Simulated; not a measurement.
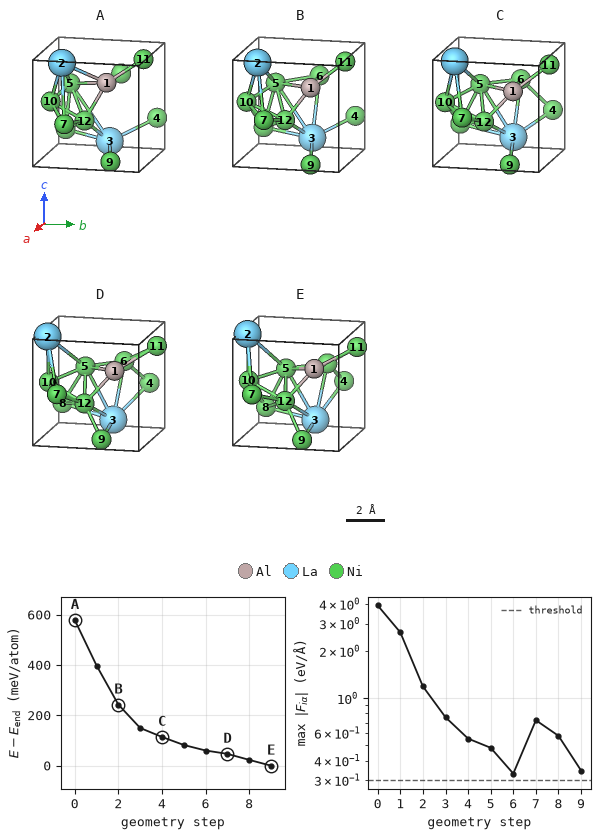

Frames of a relaxation of an amorphous cell of composition La2AlNi9 (coarse preliminary run), marked on the history of the run. A ball-and-stick model of the cell of the calculation, seen slightly off an axis.

Computed with an electronic-structure code, DFT PBEsol, scalar-relativistic, plane waves, PAW.

The input:
```yaml
crystal:
  lattice:
    - [5.8934881781, 0.0, 0.0]
    - [0.0, 5.8934881781, 0.0]
    - [0.0, 0.0, 5.8934881781]
  atoms:
    - { symbol: Al, position: [0.5515512504, 0.5872179566, 0.7227201422] }
    - { symbol: La, position: [0.8034558431, 0.2272601777, 0.9442941116] }
    - { symbol: La, position: [0.2816350147, 0.5511662861, 0.1138890107] }
    - { symbol: Ni, position: [0.0092829693, 0.932716023, 0.2940532851] }
    - { symbol: Ni, position: [0.3108994822, 0.1870549637, 0.6430440281] }
    - { symbol: Ni, position: [0.1137111041, 0.6183244995, 0.716321087] }
    - { symbol: Ni, position: [0.9260554167, 0.2789745397, 0.3977127092] }
    - { symbol: Ni, position: [0.3378416146, 0.1493349805, 0.2174875944] }
    - { symbol: Ni, position: [0.846615041, 0.6953106099, 0.0500636674] }
    - { symbol: Ni, position: [0.6505104063, 0.084223536, 0.5412692605] }
    - { symbol: Ni, position: [0.4876736417, 0.9201993129, 0.9470080661] }
    - { symbol: Ni, position: [0.575891556, 0.3855500715, 0.3617952877] }
basis:
  ecutwfc: 420
kpoints:
  mp_grid: { grid: [1, 1, 1] }
hamiltonian:
  xc: pbesol
scf:
  occupations: { method: gaussian, width: 0.1 }
  convergence: { dr2_threshold: 0.0001 }
output:
  forces: true
  stress: false
  eigenvalues: true
relax:
  adjacent_minimum: "off"
  f_tol: 0.3
  max_steps: 10
```

Launched with:
```bash
dft run input.yaml --threads 8 --pin off --max-ram 14336MiB --backend cpu --events-out ev --progress --plain --runs-dir out
```

Describe the path.

Answer. The relaxation stopped without meeting its thresholds, so the last structure isn't shown to be converged. It used up its limit of 10 steps. Over 9 geometry steps the energy falls by 579 meV per atom. Largest force component: 3.9 eV/Å at the start, 0.35 eV/Å at the end. The largest move is that of Ni4, 1.33 Å roughly along [−1 −1 1]. Largest moves by element: Ni 1.33 Å, La 0.89 Å, Al 0.70 Å. The lattice vectors keep their values. Some distances before and after: Al1–Ni4 4.220 → 2.323 Å, Ni4–Ni12 4.133 → 2.497 Å, La2–Ni6 3.234 → 4.808 Å, Al1–La2 2.900 → 4.122 Å. New near contacts form, among them: Al1–Ni10 (3.17 → 2.40 Å), Al1–Ni4 (4.22 → 2.32 Å), Ni4–Ni12 (4.13 → 2.50 Å), Ni4–Ni6 (3.16 → 2.37 Å). Near contacts open, among them: Al1–La2 (2.90 → 4.12 Å), La2–Ni6 (3.23 → 4.81 Å), Ni4–Ni8 (2.36 → 3.47 Å). Bond angles that change, for instance: La2–Ni11–La3 153.3° → 94.8°, La3–Ni4–Ni7 158.6° → 103.5°, La3–Ni11–Ni5 124.2° → 170.8°. Cost: 7 s on 8 threads of Arm Neoverse V2, with other jobs on the host, peak memory 0.41 GiB. From step 0 to 2: Al1 moves most (0.35 Å), energy −336 meV per atom. From step 2 to 4: Ni atoms move most (0.37 Å), energy −129 meV per atom. From step 4 to 7: Ni atoms move most (0.52 Å), energy −67.3 meV per atom. From step 7 to 9: Ni4 moves most (0.38 Å), energy −47.0 meV per atom.

Limits of the set-up: the k-point mesh may be coarse for a cell with partly filled bands; the periodic images lie only 5.9 Å apart, so the values are limited by the cell's size; an element that often carries a moment was run without spin polarisation.
